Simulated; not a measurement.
System: wurtzite ZnO, space group P6_3mc (No. 186), 4 atoms in the cell. The cell is scaled at fixed shape and fractional positions. At 11.90 Å³/atom, a = 3.249 Å, c = 5.204 Å (hexagonal axes). LDA, built-in PAW set, no spin polarisation, no spin-orbit coupling, 8×8×5 k mesh, 420 eV cutoff, Fermi-Dirac smearing of 0.01 eV.

At 11.90 Å³/atom the lowest conduction level lies 0.74 eV (Γ) above the valence top at Γ.

**How does this level move from 11.18 Å³/atom to 12.61 Å³/atom?**

Γ falls by 0.19 eV. A straight line against ln V has a slope of −1.6 eV at Γ.

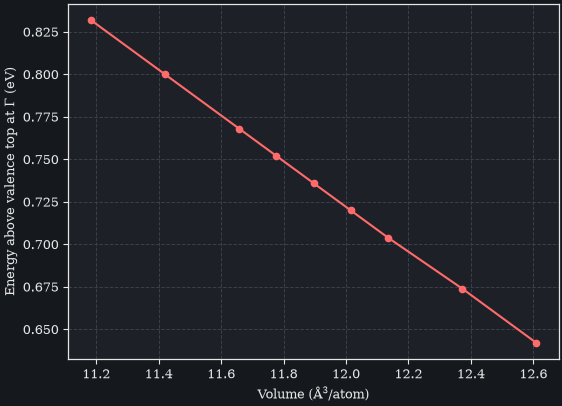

Lowest conduction level at Γ, counted from the valence-band top at Γ.

```
       volume  Γ (eV)  pressure (GPa)
11.18 Å³/atom    0.83             2.2
11.42 Å³/atom    0.80            −1.3
11.66 Å³/atom    0.77            −4.3
11.78 Å³/atom    0.75            −5.7
11.90 Å³/atom    0.74            −7.1
12.01 Å³/atom    0.72            −8.3
12.13 Å³/atom    0.70            −9.5
12.37 Å³/atom    0.67           −11.7
12.61 Å³/atom    0.64           −13.6
```

The PAW data sets were made with another functional. LDA, GGA and most meta-GGA functionals understate gaps.

Run times: 9 timed runs behind this (inputs of 4 atoms) took 1.6 to 47 s of wall time each (median 4.4 s), on one thread of AMD EPYC 9R45 (Zen 5) or Arm Neoverse V1. Launch command: `dft run input.yaml --threads 1 --pin off --max-ram 4096MiB --backend cpu --events-out ev --progress --plain --runs-dir out`. The hosts were shared with other jobs. The program was a development build.
